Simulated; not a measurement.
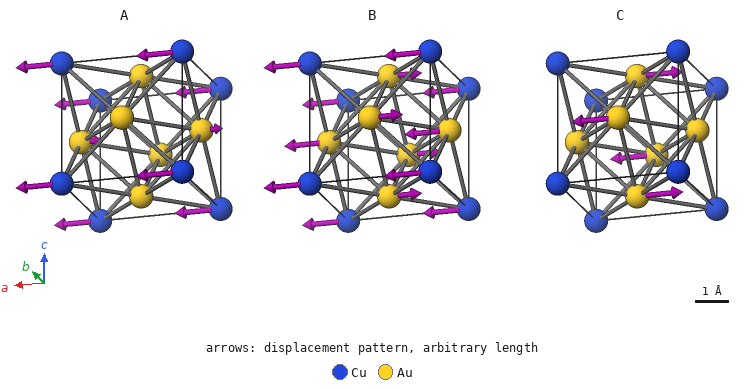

Three optical modes of solid CuAu₃ at 0.98 times its rest volume at the zone centre, in no order (one member of each degenerate set). The purple arrows give the relative displacements of the atoms. The picture is a ball-and-stick view of the cell of the calculation, seen from a free direction.

Computed with DFT LDA, scalar-relativistic, plane waves, PAW. Set-up: plane-wave cutoff 420 eV; k-point mesh 10 × 10 × 10; occupations fermi dirac; smearing width 0.15 eV; no spin polarisation.

The frequencies depend somewhat on the k-mesh and the smearing.

**Order them from the lowest to the highest frequency (imaginary ones first).**

C (95 cm⁻¹), A (124 cm⁻¹), B (184 cm⁻¹). C, T₂u: The Cu atoms stay at rest; all motion is along a; atoms of one kind move against one another, with no net shift of their sublattice. A, T₁u: All motion is along a; the kinetic energy is shared as Cu 75 %, Au 25 %. B, T₁u: All motion is along a; the kinetic energy is shared as Au 84 %, Cu 16 %. The crystal is metallic in this run.

Timing: a run of the LDA phonon calculation behind this took 4.6 min of wall time on one thread of Arm Neoverse V1, with a peak memory of 1.7 GiB. Command: `dft run input.yaml --threads 1 --pin off --max-ram 3072MiB --backend cpu --events-out ev --progress --plain --runs-dir out`. The host was shared, and the program was a development build.
